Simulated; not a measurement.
System: antifluorite-type Na₂S, space group Fm-3m, 3 atoms in the primitive cell, relaxed with r2SCAN; cubic a = 6.511 Å. Starting point: PBE, built-in PAW set, no spin polarisation, no spin-orbit coupling, 4×4×4 k mesh, 420 eV cutoff, fixed occupations. Many-body step: G0W0 with empty bands 112, screening cutoff 80 eV and frequency treatment contour deformation.

In PBE the smallest gap over these k points is 2.53 eV, with direct gaps of 2.53 eV at Γ, 4.31 eV at X and 4.98 eV at L.

> What does G0W0 give?

Over the k points that were corrected, the smallest gap goes from 2.53 eV in PBE (direct at Γ) to 4.01 eV in G0W0 (direct at Γ), a change of +1.48 eV (+59 %). Counted from the valence top, the lowest empty level moves by +1.48 eV at Γ, +1.37 eV at X and +1.71 eV at L; over the 7 points that were corrected the shifts run from +1.37 to +1.71 eV: a spread of 0.34 eV on a mean of 1.54 eV, so one scissor shift describes this level only roughly. The top filled level also moves against the valence top, by −0.08 eV at X. The quasiparticle weight (renormalisation factor) lies between 0.74 and 0.81 for the top filled and first empty levels.

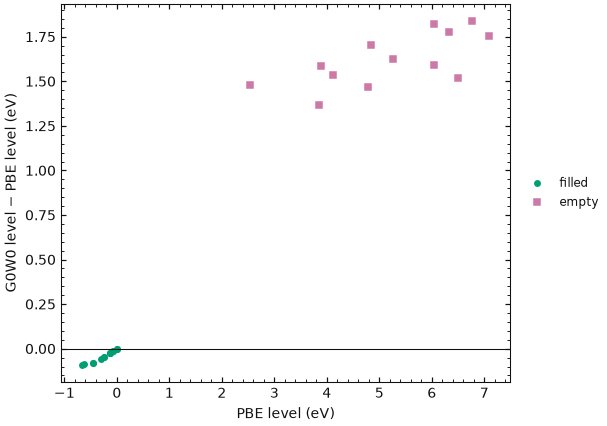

Change of each level from PBE to G0W0 against its PBE energy, both sets counted from their own valence top.

| k point | PBE direct gap (eV) | G0W0 direct gap (eV) |
| --- | --- | --- |
| Γ | 2.53 | 4.01 |
| X | 4.31 | 5.76 |
| L | 4.98 | 6.71 |

The k mesh is thin for GW. Bands, cutoffs and mesh are finite, so these values aren't at the basis limit.

The run behind this (3 atoms in its input) took 9.2 s of wall time on 2 threads of Arm Neoverse V2, with a peak memory of 0.32 GiB. Command: `dft run input.yaml --threads 2 --pin off --max-ram 3686MiB --backend cpu --events-out ev --progress --plain --runs-dir out`. The host was shared, and the program was a development build.
